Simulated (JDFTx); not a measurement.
## CuI: 7 runs along one coordinate

System: CuI (P6₃mc, 4 atoms in the cell).
Method: Kohn-Sham DFT of a periodic cell, PBEsol, PseudoDojo-SR-PBEsol-0.4.1-standard, no spin polarisation (JDFTx 1.7.0 (patched build)).

The 7 runs differ only in the geometry, by an even scaling of the cell at fixed fractional positions. The structure derives from an entry of the Crystallography Open Database.

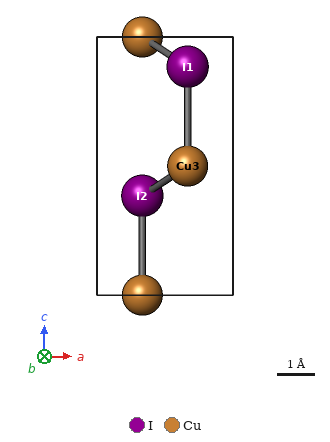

Figure 1. The structure of run 4 (ball-and-stick view of the cell of the calculation, along the b axis; atoms are numbered from 1 in the order of the input). An atom can appear more than once, as a periodic image.

### Input of run 4
```
lattice \
    8.1447195971    -4.0723597986     0.0000000000 \
    0.0000000000     7.0535340778     0.0000000000 \
    0.0000000000     0.0000000000    13.3981582236
coords-type Lattice
ion I      0.6666666667     0.3333333333     0.8850000000 1
ion I      0.3333333333     0.6666666667     0.3850000000 1
ion Cu     0.6666666667     0.3333333333     0.5000000000 1
ion Cu     0.3333333333     0.6666666667     0.0000000000 1

ion-species pseudo/I.upf
ion-species pseudo/Cu.upf
elec-cutoff 46 368
elec-ex-corr gga-PBEsol
kpoint-folding 7 7 4
elec-smearing Fermi 0.0018374661
elec-n-bands 34
electronic-SCF nIterations 100 energyDiffThreshold 1e-09
electronic-minimize nIterations 30 energyDiffThreshold 1e-7
forces-output-coords Cartesian

dump-name run.$VAR
dump End Ecomponents EigStats BandEigs Kpoints Forces Stress
```

Command:
```bash
jdftx -c 1 -i CuI.in -o CuI.out
```

Run 2 differs from it as follows:
```diff
-    8.1447195971    -4.0723597986     0.0000000000 \
-    0.0000000000     7.0535340778     0.0000000000 \
-    0.0000000000     0.0000000000    13.3981582236
+    8.0346423249    -4.0173211626     0.0000000000 \
+    0.0000000000     6.9582043637     0.0000000000 \
+    0.0000000000     0.0000000000    13.2170798339
```

### Results, with one run withheld

| run | volume per atom (Å³) | free energy per atom, from the lowest run given (meV) | pressure (GPa) | gap on the mesh (eV) |
| --- | --- | --- | --- | --- |
| 1 | 26.804 | 0.00 | −0.67 | 1.13 |
| 2 | 27.374 | ? | ? | ? |
| 3 | 27.945 | 10.92 | −2.35 | 1.02 |
| 4 | 28.515 | 20.50 | −3.04 | 0.97 |
| 5 | 29.085 | 32.36 | −3.64 | 0.92 |
| 6 | 29.655 | 46.20 | −4.15 | 0.88 |
| 7 | 30.226 | 61.77 | −4.61 | 0.84 |

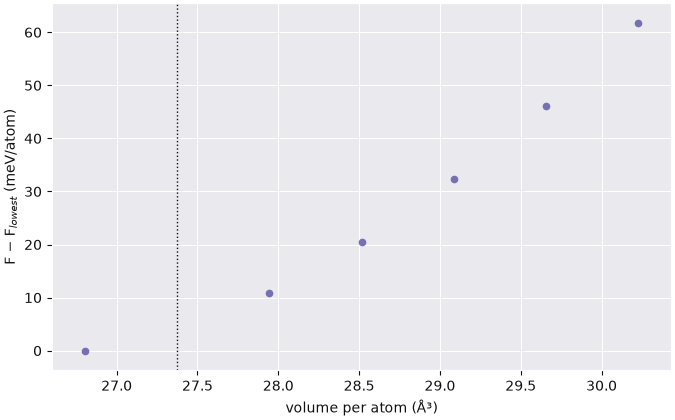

Figure 2. Free energy per atom of the runs given; the dotted line marks run 2.

Fit the runs given and predict run 2.

A cubic polynomial in V^(−2/3) (the Birch–Murnaghan form), fitted to the 6 runs given, misses them by under 0.01 meV per atom. With x = V^(−2/3) − 0.10676 Å⁻², it reads F = 23.461 − 8035.4 x + 6.4065e+05 x² + 4.4128e+06 x³ (meV per atom). At run 2 it gives 3.95 meV per atom, and the run itself gives 3.96. The slope of the fit gives a pressure −dF/dV of −1.55 GPa there, and the run prints −1.57 GPa. The fit has no minimum inside this range. The gap on the mesh goes, without turning, from 1.13 eV in run 1 to 0.84 eV in run 7; run 2 has 1.07 eV. These are gaps of this functional on this mesh, which can miss the band edges; they aren't the measured gap.

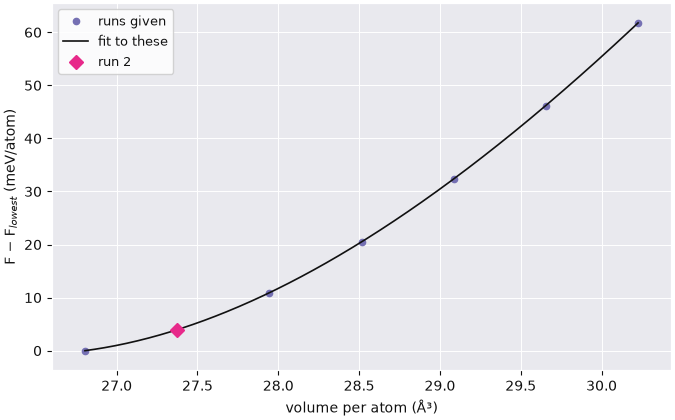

Figure 3. The fit and the withheld run.

### Some lines of the output (run 2)
```
[...]
unit cell volume = 738.923
     Etot =     -394.2178552353815917
        F =     -394.2178552523171220
	HOMO-LUMO gap: +0.039355
	Optical gap  : +0.039355 at state 0 ( [ +0.000000 +0.000000 +0.000000 ] spin 0 )
```

Cost: 7 timed runs behind this (PBEsol equation of state; inputs of 4 atoms) took 4.2 to 5.1 min of wall time each (median 4.5 min), on one thread of Intel Xeon 6975P-C (Granite Rapids). The hosts were shared with other jobs, which can slow a run.
